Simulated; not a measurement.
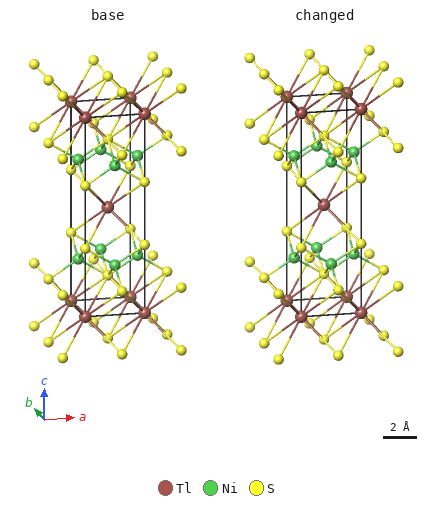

Left: crystalline TlNi2S2 (built on the TlNi2S2-type type). Right: the same structure after one change, at the same scale. The picture is a ball-and-stick view of the conventional cell (2 times the calculation's cell), seen slightly off an axis. Lengths and directions refer to the drawn axes.

Level of theory: DFT PBE, scalar-relativistic, plane waves, PAW. Settings: plane-wave cutoff 420 eV; k-point mesh 10 × 10 × 10; occupations gaussian; smearing width 0.05 eV; collinear spin.

Which change leads from the left to the right?

The volume is changed by +4.0 %. The cell's shape and the atoms are relaxed at that volume.

How do the computed properties respond?

The energy rises by 3.5 meV per atom. The pressure goes from 0.0 to −1.5 GPa. It is metallic before and after. The volume changes by +4.0 %, with a = b 3.811 → 3.842 Å (+0.8 %), c 12.913 → 13.217 Å (+2.3 %). The largest moves relative to the cell, 0.040 Å, are those of S atoms. Tl and Ni stay in place. Among the bonded contacts that change: S–Tl 3.379 → 3.449 Å, Ni–S 2.247 → 2.254 Å. The space group stays I4/mmm (No. 139).

Wall-clock times with 5 atoms in the input: PBE fixed-volume relaxation, 62 s; PBE cell relaxation, 2.4 min. They ran on 4 threads of Arm Neoverse V2. Launch command: `dft run input.yaml --threads 4 --pin off --max-ram 7168MiB --backend cpu --events-out ev --progress --plain --runs-dir out`. This isn't a like-for-like benchmark. The hosts were shared, and the program was a development build.
